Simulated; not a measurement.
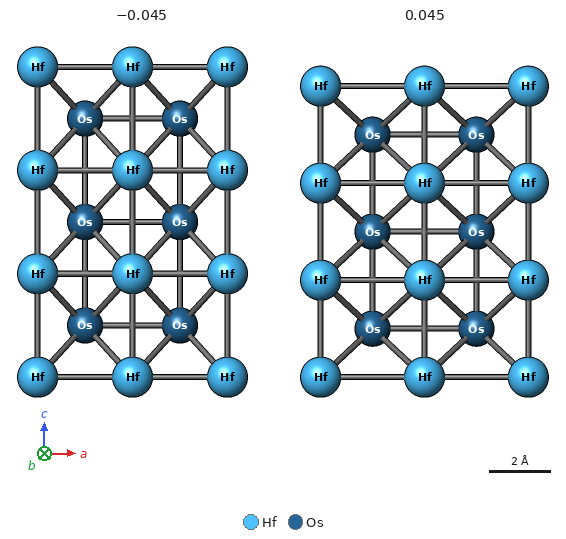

Solid HfOs (set up in Pm-3m), under biaxial strain in the a–b plane (c relaxed, atoms fixed by symmetry), with energies (extrapolated to zero smearing) counted from the relaxed crystal, which is the row at zero. The picture shows the first and the last member. Style: ball-and-stick. Shown: the cell of the calculation, repeated 2 × 1 × 3 with one cell outlined, along the b axis.

Computed with an electronic-structure code: DFT PBE, scalar-relativistic, plane waves, PAW. (plane-wave cutoff 420 eV; k-point mesh 14 × 14 × 14; occupations gaussian; smearing width 0.1 eV; no spin polarisation; force threshold 0.008 eV/Å)

| strain | energy (meV/atom) | a (Å) | c (Å) |
| --- | --- | --- | --- |
| −0.045 | 104.26 | 3.114 | 3.393 |
| −0.03 | 46.92 | 3.163 | 3.330 |
| −0.015 | 11.46 | 3.212 | 3.292 |
| 0.0 | 0.00 | 3.261 | 3.261 |
| 0.015 | 10.98 | 3.310 | 3.232 |
| 0.03 | ? | ? | ? |
| 0.045 | 93.72 | 3.407 | 3.182 |

One row is withheld. What does the calculation give there?

A parabola through three neighbouring rows (0.0, 0.015, 0.045) gives, with Lagrange weights, (−0.3333)(0.00) + (1.0000)(10.98) + (0.3333)(93.72) = 42.22 meV/atom. The calculation gives 42.85 meV/atom (a = 3.358 Å, c = 3.207 Å). The estimate is 0.63 meV/atom too low. From the first member to the last: Hf–Hf 3.114 → 3.407 Å, Os–Os 3.114 → 3.407 Å, Os–Os 3.393 → 3.182 Å.

The whole series:

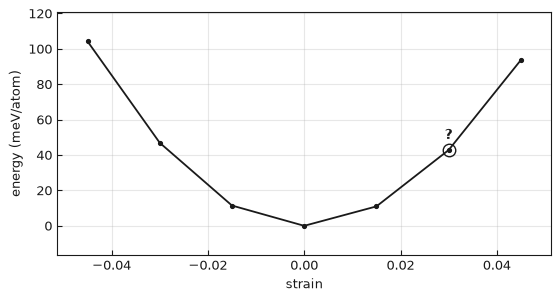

Wall-clock times with 2 atoms in the input, where recorded: PBE single point, 5.6 s; PBE cell relaxation (6 runs), 67 to 81 s each. They ran on one thread (processor not recorded). Each time covers all that its run computed. The program was a development build.
